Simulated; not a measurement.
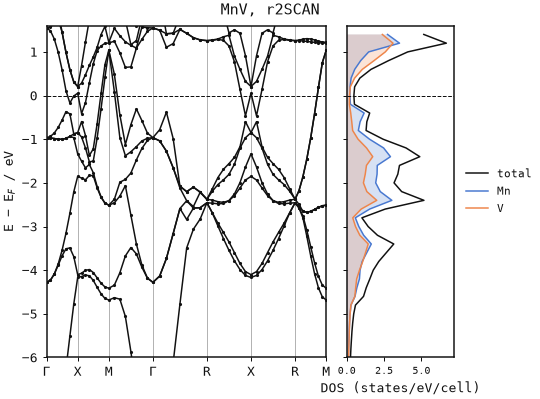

Write a caption that states what the plot shows.

Band structure and density of states of MnV, space group Pm-3m, 2 atoms in the cell. Level of theory: DFT, r2SCAN, PAW with the program's default frozen-core files, scalar-relativistic, no spin polarisation, 14×14×14 k mesh, 500 eV cutoff, Fermi-Dirac smearing of 0.08 eV. Energies are counted from the Fermi level. The path runs straight from each named point to the next. The partial curves are projected on Löwdin-orthogonalised atomic shells.

A metal: 3 bands cross the Fermi level along this path. Bands cross the Fermi level on Γ–X, X–M, M–Γ, R–X, X–R and R–M, and not on Γ–R. At M the nearest levels lie 2.51 eV below and 1.04 eV above the Fermi level. The density of states at the Fermi level is about 0.51 per eV and cell (mean within 0.25 eV), or 0.25 per atom.

The run has no spin polarisation, so a magnetic state may lie lower.

The run behind this (2 atoms in its input) took 46 s of wall time on one thread (processor not recorded). The program was a development build.
